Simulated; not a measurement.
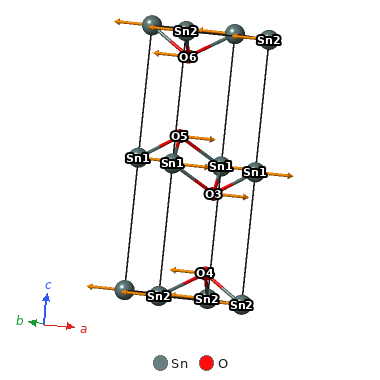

The system is SnO₂ (P6_3/mmc, No. 194; 6 atoms in the cell); the picture shows the reference structure; orange arrows give the pattern of the mode. The energy is mapped over a normal mode and a strain (zone-centre modes of the 6-atom cell of this scan) (x along [1 0 0], y along [1 2 0], z along [0 0 1] of the conventional cell). First axis: amplitude of mode 1 (23i cm⁻¹), largest displacement in the unstrained cell. Second axis: equal normal strain along x, y and z. Nothing is relaxed (the pattern is fixed in fractional coordinates). Grid: 7 × 7 points; 28 points were computed and 21 follow by symmetry. Points are written as (first, second). Energies are in meV per cell, from the relaxed high-symmetry cell. Level of theory: DFT PBEsol+D3(BJ), scalar-relativistic, plane waves, PAW. Settings: cutoff 520 eV, k-mesh 12×12×4 in the order of the run's cell vectors, gaussian smearing 0.05 eV, no spin polarisation.

Its coordinates:

```
CELL_PARAMETERS angstrom
3.17794 0.00000 0.00000
-1.58897 2.75218 0.00000
0.00000 0.00000 10.11343
ATOMIC_POSITIONS crystal
Sn 0.00000 0.00000 0.50000
Sn 0.00000 0.00000 0.00000
O 0.66667 0.33333 0.40037
O 0.66667 0.33333 0.09963
O 0.33333 0.66667 0.59963
O 0.33333 0.66667 0.90037
```

Range: amplitude of mode 1 (23i cm⁻¹), largest displacement in the unstrained cell from −0.63 to 0.63 Å; equal normal strain along x, y and z from −2.50 to 2.50 %.

Question: Predict the map.

Answer: The lowest grid point is at (−0.63 Å, 0.00 %), −66 meV from the relaxed high-symmetry cell. It lies at the edge of the scanned range, so the true minimum may lie outside. The reference structure, at (0.00 Å, 0.00 %), is a saddle of this map. The highest grid point, (0.00 Å, −2.50 %), lies 321 meV above the lowest. The reference (P6_3/mmc) is not the lowest structure on this map: a distortion lowers the energy (space group C222_1 at the lowest grid point). The gap on the k-mesh is 2.3 eV at the lowest point and runs from 1.7 to 2.8 eV over the map.

| second ↓, first → | −0.63 | −0.42 | −0.21 | 0.00 | 0.21 | 0.42 | 0.63 |
| --- | --- | --- | --- | --- | --- | --- | --- |
| 2.50 | 159 | 180 | 204 | 214 | 204 | 180 | 159 |
| 1.67 | 40 | 63 | 88 | 99 | 88 | 63 | 40 |
| 0.83 | −37 | −13 | 14 | 25 | 14 | −13 | −37 |
| 0.00 | −66 | −40 | −12 | 0 | −12 | −40 | −66 |
| −0.83 | −44 | −17 | 13 | 26 | 13 | −17 | −44 |
| −1.67 | 36 | 64 | 96 | 110 | 96 | 64 | 36 |
| −2.50 | 176 | 207 | 241 | 255 | 241 | 207 | 176 |

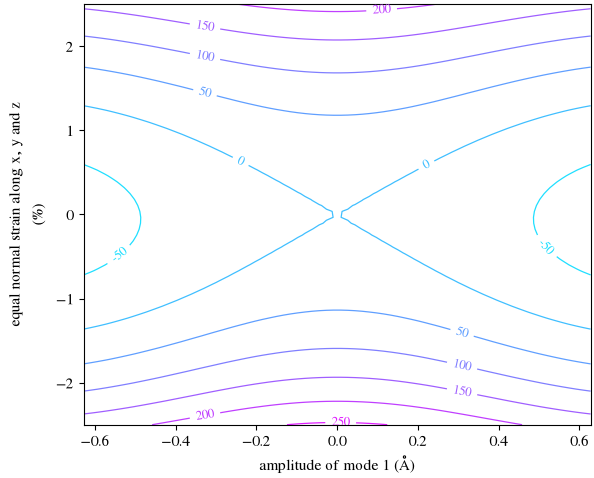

Drawn: contour lines labelled in meV. Between grid points the surface is interpolated.

The whole map (28 points run) took 16 min on 2 threads of Arm Neoverse N1, on a shared host.

PAW datasets: the set soft_1.
